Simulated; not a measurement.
## Geometry relaxation of LiNbO$_{3}$ (part 2 of 2)

The same run, continued: LiNbO$_{3}$ (10 atoms in the cell); DFT, r2SCAN, plane waves, PAW, no spin polarisation; cutoff 500 eV, 6×5×7 k-mesh, Gaussian smearing of 0.02 eV. The structure derives from an entry of the Crystallography Open Database. Some settings of this run were made unusual or wrong on purpose.

Geometry of the input (Å; fractional positions):
```
2.6446  1.5269  4.6474
-2.6446  1.5269  4.6474
0.0000  -3.0538  4.6474
Li 0.2500  0.2500  0.2500
Li 0.7500  0.7500  0.7500
Nb 0.0000  0.0000  0.0000
Nb 0.5000  0.5000  0.5000
O  0.1338  0.3662  0.7500
O  0.7500  0.1338  0.3662
O  0.3662  0.7500  0.1338
O  0.2500  0.8662  0.6338
O  0.8662  0.6338  0.2500
O  0.6338  0.2500  0.8662
```

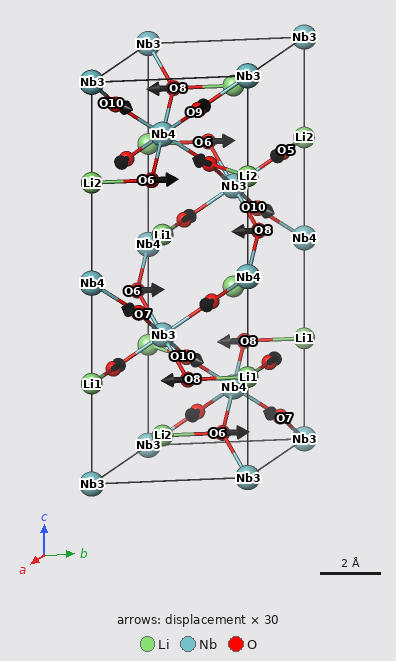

Fig. 1: The starting structure with the displacements (without the part carried along by the change of the cell) as black arrows, magnified 30 times (ball-and-stick view of the cell 3 times as large as that of the calculation, set on its symmetry axes, seen slightly off an axis). Over 2 geometry steps the energy falls by 2.0 meV per atom. Largest force component: 0.21 eV/Å at the start, 0.0056 eV/Å at the end. The pressure goes from −9.92 to −8.03 GPa. The largest moves relative to the cell, 0.031 Å, are those of O5, O6, O7, O8, O9 and O10. Li and Nb stay in place. The drawn cell changes at constant volume: a = b 5.289 → 5.295 Å (+0.1 %), c 13.942 → 13.912 Å (−0.2 %). Among the contacts that change: Li1–O10 2.030 → 2.064 Å, Nb3–O10 2.015 → 2.005 Å. The space group stays R-3c (No. 167). A last SCF at the same geometry on a re-selected plane-wave basis shifts the energy by next to nothing (0.0 meV per atom). (Atoms are counted from 1 in the order of the input.)

```
basis re-selected at this cell: Δ(F+E_penalty+E_count) = -7.089e-7 eV, ΔP = +0.000 GPa vs the last step (what re-selecting the basis moved, of the pressure what is left beyond the Pulay correction that the steps carried, after the strain that the cell walked since its last selection, with what the two solves' SCF thresholds leave and, on support functions, any second-order correction that the steps lacked; it is no measure of the basis error at this ecutwfc). This SCF's stress stands 2.41e-2 GPa from its target on what of the cell is left free (relax.cell.stress_tol is 1.00e-1 GPa) and its largest allowed force component is 5.59e-3 eV/Å (relax.f_tol is 1.00e-2 eV/Å): within both
SCF converged after 5 iterations
Free energy (F): -12960.900554 eV
Harris-Foulkes:  -12960.900554 eV  (|F-HF|=6.91e-11)
Internal energy: -12960.900554 eV  (E = F + TS)
E sigma→0 (E₀):  -12960.900554 eV
Fermi energy:    7.796201 eV
--- Per-component energies (eV) ---
  E_band       = -630.846666
  E_kinetic    = 1880.475169
  E_local      = -4453.078589  (includes V_loc(G=0)·N_el)
  E_nonlocal   = 442.149793
  E_hartree    = 1513.917204
  E_xc         = -801.370607
  E_vxc        = -1138.338101  (∫ρ·V_xc dr)
  E_paw        = -7178.522732  (= ΣΔE_a)
  E_vpaw       = -462.546868  (= ΣTr[D̂ρ^β])
  E_aug_tail   = 0.006020  (compensation charges beyond the density's cutoff)
  E_vtau       = 72.651662  (kinetic-family band-sum trace: ∫τ·v_τ [+ j·A + Jᵃ·Aᵃ] dr)
  E_ewald      = -4363.900305
  E_core_change = -0.576507  (= ΣΔE_core)
  E_smearing   = -0.000000  (= −TS)
  E_closure    = -0.000000  (closes the sum)
  Σ components = -12960.900554   (vs F -12960.900554, Δ=0.00e0)
--- Forces (eV/Å), atoms counted from 1 ---
  atom   1  Li     0.00000544     0.00000203    -0.00000107
  atom   2  Li    -0.00000544    -0.00000203     0.00000107
  atom   3  Nb     0.00000000     0.00000000     0.00000000
  atom   4  Nb     0.00000000     0.00000000     0.00000000
  atom   5  O      0.00559258     0.00001475     0.00000677
  atom   6  O     -0.00277642     0.00485900    -0.00000028
  atom   7  O     -0.00280233    -0.00484789    -0.00001279
  atom   8  O      0.00277642    -0.00485900     0.00000028
  atom   9  O     -0.00559258    -0.00001475    -0.00000677
  atom  10  O      0.00280233     0.00484789     0.00001279
  max |Σ_I F_I| component: 0.00e0 eV/Å
--- Stress (GPa, compression-positive) ---
       -8.015351       0.000095      -0.000011
        0.000095      -8.015648      -0.000028
       -0.000011      -0.000028      -8.051682
  P = ⅓ Tr σ = -8.0276 GPa (-80.276 kbar)
--- Band table (eV; the first three rows and the last of 106) ---
  k-point 0: bands = ["-49.9478", "-49.9351", "-38.0172", "-38.0158", "-25.3941", "-25.3941", "-25.3770", "-25.2316", "-25.2316", "-25.1949", "-11.5626", "-11.0743", "-11.0743", "-9.9454", "-9.9317", "-9.9316", "1.4312", "1.4312", "2.0066", "2.1022", "2.1022", "2.8193", "4.1392", "4.1392", "4.6026", "5.1509", "5.7432", "5.8616", "5.8617", "6.1336", "6.1336", "6.2237", "6.2238", "6.2293", "9.2081", "9.2081", "9.3760", "11.3492", "11.3492", "12.2841", "13.7341", "13.8197", "13.8198", "17.6021"]
  k-point 1: bands = ["-49.9472", "-49.9357", "-38.0171", "-38.0159", "-25.3868", "-25.3864", "-25.3683", "-25.2403", "-25.2400", "-25.2042", "-11.4889", "-11.0258", "-11.0239", "-10.0206", "-10.0055", "-9.9962", "1.5751", "1.5844", "2.1281", "2.1951", "2.1981", "2.8596", "4.0083", "4.0872", "4.4462", "5.0395", "5.5096", "5.6140", "5.7548", "5.9828", "6.0199", "6.0860", "6.2872", "6.3418", "9.4046", "9.4495", "9.5949", "11.4400", "11.4433", "12.1345", "13.7912", "13.8657", "14.0037", "17.2739"]
  k-point 2: bands = ["-49.9454", "-49.9374", "-38.0169", "-38.0161", "-25.3657", "-25.3646", "-25.3437", "-25.2643", "-25.2633", "-25.2302", "-11.2795", "-10.8887", "-10.8807", "-10.2574", "-10.1756", "-10.1698", "1.9761", "1.9880", "2.4052", "2.4867", "2.5486", "2.9930", "3.6773", "3.8318", "3.9800", "4.6696", "4.8511", "4.9400", "5.6215", "5.9060", "5.9992", "6.0572", "6.2893", "6.3260", "9.8978", "9.9537", "10.1091", "11.4487", "11.4594", "11.7429", "13.9753", "14.1821", "14.6861", "16.6752"]
  k-point 105: bands = ["-49.9429", "-49.9399", "-38.0167", "-38.0163", "-25.4030", "-25.3981", "-25.3707", "-25.2435", "-25.2084", "-25.2078", "-11.2294", "-11.0770", "-10.9209", "-10.2019", "-10.1159", "-10.0505", "1.5264", "1.6108", "2.1631", "2.2632", "3.3135", "3.8191", "4.1545", "4.2427", "4.4601", "4.5825", "4.8161", "4.9238", "5.1795", "5.3669", "5.5590", "5.6963", "5.8324", "6.2218", "9.5247", "10.4273", "10.8185", "10.9681", "11.5951", "11.8987", "13.8208", "14.4000", "15.0934", "16.7300"]
--- Relaxed structure (3 steps of the walk, 3 accepted, 1 SCFs on fresh bases) ---
  F+E_penalty+E_count = -12960.90055408 eV   max|allowed force component| = 5.593e-3 eV/Å   (the final SCF, on the basis selected at the relaxed cell)
  cell:  # Å, volume = 112.5989 Å³
    - [2.6474523082105885, 1.5285150939946066, 4.637489599701438]
    - [-2.6474786551415153, 1.5285257538985435, 4.637501090205068]
    - [-3.941717852081711e-6, -3.0570195220338023, 4.637488338563352]
  atoms:
    - { symbol: Li, position: [0.2499955136455831, 0.25000231412407475, 0.25000164428865557] }
    - { symbol: Li, position: [0.750004486354417, 0.7499976858759252, 0.7499983557113442] }
    - { symbol: Nb, position: [3.7970373821467903e-25, 3.7970373821467894e-25, 3.7970373822089607e-25] }
    - { symbol: Nb, position: [0.5000000000000001, 0.49999999999999994, 0.5] }
    - { symbol: O, position: [0.13973258051377574, 0.360267130192421, 0.7499992227828922] }
    - { symbol: O, position: [0.7500005858343399, 0.1397333118229212, 0.36026689068166684] }
    - { symbol: O, position: [0.36026851331154275, 0.7500002791180027, 0.1397316284564178] }
    - { symbol: O, position: [0.2499994141656603, 0.8602666881770787, 0.6397331093183332] }
    - { symbol: O, position: [0.8602674194862245, 0.639732869807579, 0.2500007772171079] }
    - { symbol: O, position: [0.6397314866884574, 0.2499997208819973, 0.8602683715435823] }
```

## Trajectory as extended XYZ (Å, eV, eV/Å), 4 frames, from step=1 to step=4
```
10
Lattice="2.6446 1.5269 4.6474 -2.6446 1.5269 4.6474 0.0000 -3.0538 4.6474" Properties=species:S:1:pos:R:3:forces:R:3 step=1 energy=-12960.88047 pressure_GPa=-9.92
Li    0.0000    0.0000    3.4856    0.0000  -0.0001   0.0000
Li    0.0000    0.0000   10.4567    0.0000   0.0001   0.0000
Nb    0.0000    0.0000    0.0000    0.0000   0.0000   0.0000
Nb    0.0000    0.0000    6.9712    0.0000   0.0000   0.0000
O    -0.6144   -1.5269    5.8093    0.2146   0.0000   0.0000
O     1.6295    0.2313    5.8093   -0.1073   0.1858   0.0000
O    -1.0151    1.2955    5.8093   -0.1073  -0.1858   0.0000
O    -1.6295   -0.2313    8.1330    0.1073  -0.1858   0.0000
O     0.6144    1.5269    8.1330   -0.2146   0.0000   0.0000
O     1.0151   -1.2955    8.1330    0.1073   0.1858   0.0000
10
Lattice="2.6371 1.5226 4.6739 -2.6372 1.5226 4.6739 -0.0000 -3.0451 4.6739" Properties=species:S:1:pos:R:3:forces:R:3 step=2 energy=-12960.89282 pressure_GPa=-8.80
Li    0.0000    0.0000    3.5054    0.0000   0.0000   0.0000
Li    0.0000    0.0000   10.5162    0.0000   0.0000   0.0000
Nb    0.0000    0.0000    0.0000    0.0000   0.0000   0.0000
Nb    0.0000    0.0000    7.0108    0.0000   0.0000   0.0000
O    -0.5950   -1.5225    5.8423    0.0726   0.0000   0.0000
O     1.6161    0.2460    5.8423   -0.0362   0.0628   0.0000
O    -1.0211    1.2766    5.8423   -0.0363  -0.0629   0.0000
O    -1.6161   -0.2460    8.1793    0.0362  -0.0628   0.0000
O     0.5950    1.5226    8.1793   -0.0726   0.0000   0.0000
O     1.0211   -1.2766    8.1792    0.0363   0.0629   0.0000
10
Lattice="2.6475 1.5285 4.6375 -2.6475 1.5285 4.6375 -0.0000 -3.0570 4.6375" Properties=species:S:1:pos:R:3:forces:R:3 step=3 energy=-12960.90055 pressure_GPa=-8.03
Li    0.0000    0.0000    3.4781    0.0000   0.0000   0.0000
Li    0.0000    0.0000   10.4344    0.0000   0.0000   0.0000
Nb    0.0000    0.0000    0.0000    0.0000   0.0000   0.0000
Nb    0.0000    0.0000    6.9562    0.0000   0.0000   0.0000
O    -0.5839   -1.5285    5.7969    0.0057   0.0000   0.0000
O     1.6156    0.2586    5.7969   -0.0028   0.0049   0.0000
O    -1.0318    1.2699    5.7969   -0.0028  -0.0049   0.0000
O    -1.6157   -0.2586    8.1156    0.0028  -0.0049   0.0000
O     0.5838    1.5285    8.1156   -0.0057   0.0000   0.0000
O     1.0318   -1.2699    8.1156    0.0028   0.0049   0.0000
10
Lattice="2.6475 1.5285 4.6375 -2.6475 1.5285 4.6375 -0.0000 -3.0570 4.6375" Properties=species:S:1:pos:R:3:forces:R:3 step=4 energy=-12960.90055 pressure_GPa=-8.03
Li    0.0000    0.0000    3.4781    0.0000   0.0000   0.0000
Li    0.0000    0.0000   10.4344    0.0000   0.0000   0.0000
Nb    0.0000    0.0000    0.0000    0.0000   0.0000   0.0000
Nb    0.0000    0.0000    6.9562    0.0000   0.0000   0.0000
O    -0.5839   -1.5285    5.7969    0.0056   0.0000   0.0000
O     1.6156    0.2586    5.7969   -0.0028   0.0049   0.0000
O    -1.0318    1.2699    5.7969   -0.0028  -0.0048   0.0000
O    -1.6157   -0.2586    8.1156    0.0028  -0.0049   0.0000
O     0.5838    1.5285    8.1156   -0.0056   0.0000   0.0000
O     1.0318   -1.2699    8.1156    0.0028   0.0048   0.0000
```

## What the run reported

| quantity | value |
| --- | --- |
| outcome | converged |
| space group (tolerance 0.01 Å) | R-3c (167) |
| electrons treated | 68 |
| free energy | −12960.9006 eV |
| Fermi energy | 7.796 eV |
| gap on the k-point mesh | 2.79 eV |
| pressure | −8.03 GPa |
| final volume | 112.60 Å³ |
| largest force (length of the vector) at the end | 0.006 eV/Å |
| final cell | a = 5.554 Å, b = 5.554 Å, c = 5.554 Å, α = 56.93°, β = 56.93°, γ = 56.93° |
| wall time | 1.8 min (CPU time 3.5 min) |
| peak memory | 1.2 GiB |

A setting was made wrong on purpose: a mesh that breaks the symmetry (`kpoints.mp_grid.grid`). The run converged; whether the setting changed the result can't be told without a sound run beside it. The program warns: the k-point mesh lowers the symmetry that the run can use.

Hardware used: 2 threads of Intel Xeon Platinum 8259CL (Skylake/Cascade Lake). The host was shared with other jobs. The program was a development build.
